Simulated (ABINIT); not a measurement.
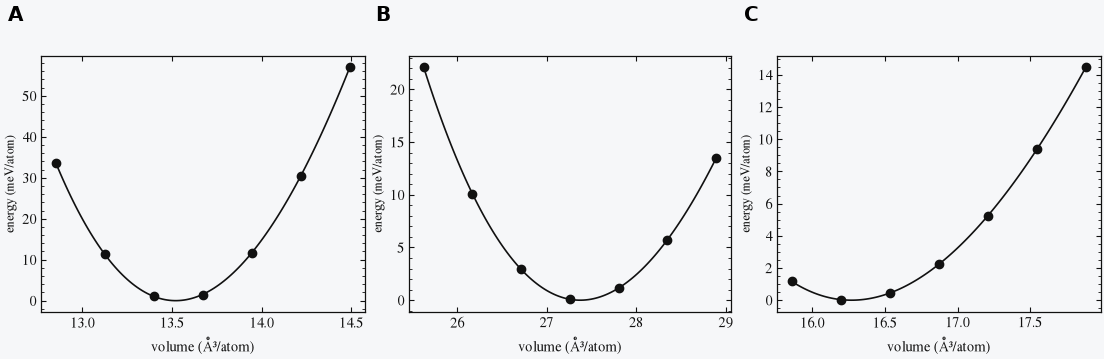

Each panel shows the energy against volume for one of these solids: LiCl, Fm-3m (No. 225); Rh, Fm-3m (No. 225); Se, P3_121 (No. 152).

Calculation (ABINIT 10.8.3): plane-wave DFT, no spin polarisation; energies at scaled volumes of the given cell, shape and fractions fixed, counted from the fit's minimum, third-order Birch-Murnaghan fit. Level: PBEsol.

> Which panel belongs to which solid?

A is Rh (energy from 1.07 meV/atom to 56.94 meV/atom, V0 13.52 Å³/atom, B0 297 GPa); B is Se (energy from 0.10 meV/atom to 22.10 meV/atom, V0 27.38 Å³/atom, B0 56.3 GPa); C is LiCl (energy from 0.00 meV/atom to 14.46 meV/atom, V0 16.27 Å³/atom, B0 34.3 GPa).

For LiCl, limits of the calculation: pressures at fixed basis lie under the slope of the energies.

For Rh, limits of the calculation: pressures at fixed basis lie under the slope of the energies.

For Se, limits of the calculation: pressures at fixed basis lie under the slope of the energies; the atomic fractions, and in a volume scan the shape, are frozen while scaling, which makes layered, chain and framework solids too stiff.

Cost: 3 timed runs behind this (PBEsol equation of state) took 60 s to 1.8 min of wall time each, on one thread of Arm Neoverse V1 or Arm Neoverse V2. Launch command: `abinit run.abi > log 2>&1`. The hosts were shared with other jobs, which can slow a run.
